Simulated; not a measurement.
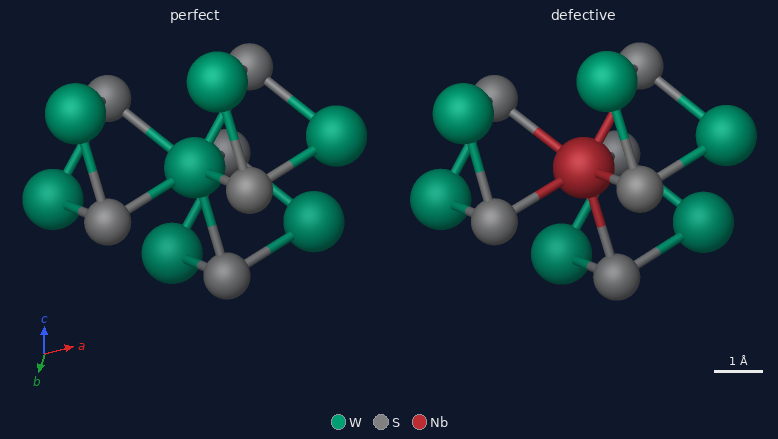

Left: perfect WS2. Right: the same region with one point defect, after relaxing the atoms in a supercell of 48 sites. The picture is a ball-and-stick view of the atoms within 3.3 Å of one point, seen from a free direction.

Method: DFT PBE, scalar-relativistic, plane waves, PAW. Set-up: plane-wave cutoff 420 eV; k-point mesh 2 × 2 × 2; occupations gaussian; smearing width 0.01 eV; mesh shifted by (0.5, 0.5, 0.5); no spin polarisation. The cell is small and the k-mesh coarse, so the numbers are rough. A uniform background neutralises the charged cell. The axes drawn are those of the host's conventional cell.

Which defect is it?

Answer. A tungsten atom is replaced by niobium.

The charge state of the cell is +1.

What does the relaxation do around it?

Answer. In the host the W atom has 6 S at 2.42 Å; the Nb atom ends with 6 S at 2.46 Å. Of the host's atoms, a sulfur atom moves furthest from its site, by 0.05 Å.

Wall-clock times with 48 atoms in the input, where recorded: PBE single point, 14 s on 4 threads of Intel Xeon Platinum 8559C (Emerald Rapids); PBE relaxation, 1.8 min on 4 threads of Arm Neoverse V2. This isn't a like-for-like benchmark. The machines were shared, so the times are rough. The program was a development build.
